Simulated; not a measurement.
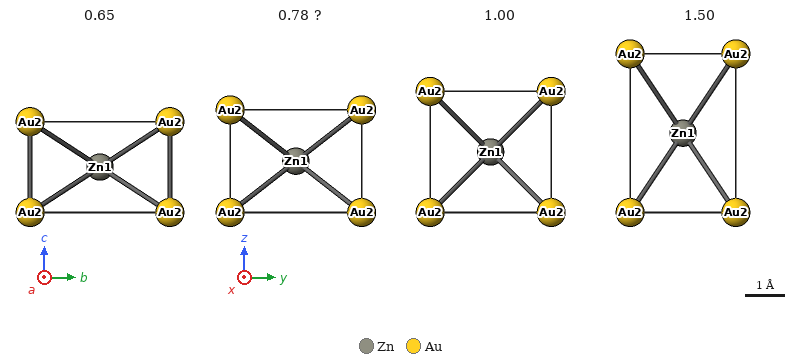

Crystalline ZnAu (Pm-3m): the ratio of the cell's length along z to its lengths across, counted as 1 for the reference, is changed at fixed volume (a tetragonal or Bain path), with the atoms kept at their fractional coordinates. x, y and z are the Cartesian axes of the input. The picture is a ball-and-stick view of the cell of the calculation, seen along the a axis.

Computed with an electronic-structure code, DFT PBEsol, scalar-relativistic, plane waves, PAW. Set-up: plane-wave cutoff 420 eV; k-point mesh 16 × 16 × 16; occupations gaussian; smearing width 0.15 eV; no spin polarisation. Energies (free energies at the smearing named) are counted from the cell as listed in its source, which wasn't relaxed.

```
axial ratio over its reference value  energy change (meV/atom)
                               0.650                       505
                               0.707                       202
                               0.780                         ?
                               0.850                        16
                               0.920                         3
                               0.960                         1
                               1.000                         0
                               1.050                         1
                               1.100                         3
                               1.200                         8
                               1.300                        22
                               1.414                        45
                               1.500                        72
```

> Estimate the missing energy from the other rows, and compare with the calculation.

A straight line between the two neighbours gives 107 meV/atom. A cubic through the four nearest rows (0.650, 0.707, 0.850, 0.920) gives, with Lagrange weights, (−0.2324)(505) + (0.7338)(202) + (0.6636)(16) + (−0.1650)(3) = 41 meV/atom. The calculation gives 58 meV/atom, so the cubic is 17 meV/atom too low and the straight line 49 meV/atom too high, as the curve bends upwards here.

The whole profile:

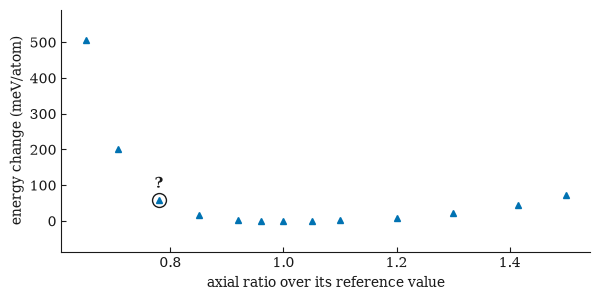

Run times: 13 of the runs behind this (PBEsol single point; inputs of 2 atoms) took 7.6 to 19 s of wall time each (median 13 s), on one thread of Arm Neoverse V1. Launch command: `dft run input.yaml --threads 1 --pin off --max-ram 2560MiB --backend cpu --events-out ev --progress --plain --runs-dir out`. The hosts were shared with other jobs. The program was a development build.
